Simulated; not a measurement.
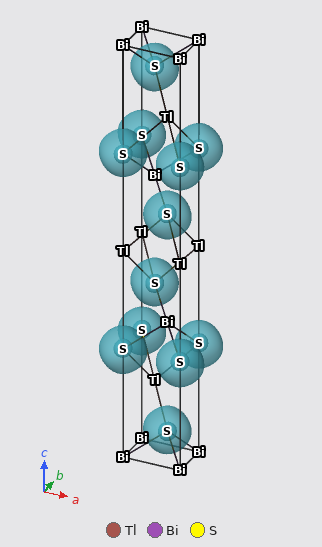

Figure. TlBiS2. Isosurface of the electron localisation function at 0.65 (cyan), seen slightly off an axis. Only the valence region is drawn (cores and ρ < 0.01 e/Å³ removed). Sticks mark near contacts.

Space group R-3m; computed pressure about −4 GPa in this cell.

All numbers below come from an electronic-structure code, DFT LDA, scalar-relativistic, plane waves, PAW.

In a PAW calculation such maps are meaningful between the atoms, not at the nuclei.

```cif
data_structure
_symmetry_space_group_name_H-M 'P 1'
_symmetry_Int_Tables_number 1
_cell_length_a 4.1567
_cell_length_b 4.1567
_cell_length_c 22.3414
_cell_angle_alpha 90.000
_cell_angle_beta 90.000
_cell_angle_gamma 120.000
_cell_volume 334.30
loop_
_atom_site_label
_atom_site_type_symbol
_atom_site_fract_x
_atom_site_fract_y
_atom_site_fract_z
_atom_site_occupancy
Tl1 Tl 0.33333 0.66667 0.16667 1
Tl2 Tl 0.00000 0.00000 0.50000 1
Tl3 Tl 0.66667 0.33333 0.83333 1
Bi1 Bi 0.00000 0.00000 0.00000 1
Bi2 Bi 0.66667 0.33333 0.33333 1
Bi3 Bi 0.33333 0.66667 0.66667 1
S1 S 0.00000 0.00000 0.26318 1
S2 S 0.66667 0.33333 0.59651 1
S3 S 0.33333 0.66667 0.92984 1
S4 S 0.66667 0.33333 0.07016 1
S5 S 0.33333 0.66667 0.40349 1
S6 S 0.00000 0.00000 0.73682 1
```

> Identify the bonds, lone pairs and shells in this picture.

The ELF exceeds this value in six regions wrapped around S (the valence shell of each), counted in one cell of 12 atoms. Any copies at cell faces, edges or corners count once.

Values along some short contacts:
Bi–S (2.87 Å): the ELF peaks at about 0.85 in the valence shell of S, 0.8 Å from its nucleus, and drops to about 0.30 between the two atoms. Tl–S (3.23 Å): the ELF is about 0.15 at the midpoint (no localised pair shows between them).

> What Bader charges does the calculation give?

Electrons move from Tl and Bi towards S. Bader charges: Tl +0.55, Bi +1.20 and S −0.87 e.

Run time: the LDA single point behind this (4 atoms in its input) took 69 s (wall time) on one thread of Intel Xeon 6975P-C (Granite Rapids). Command: `dft run input.yaml --threads 1 --pin off --max-ram 2560MiB --backend cpu --events-out ev --progress --plain --runs-dir out`. The host was shared, so the time is rough. The program was a development build.
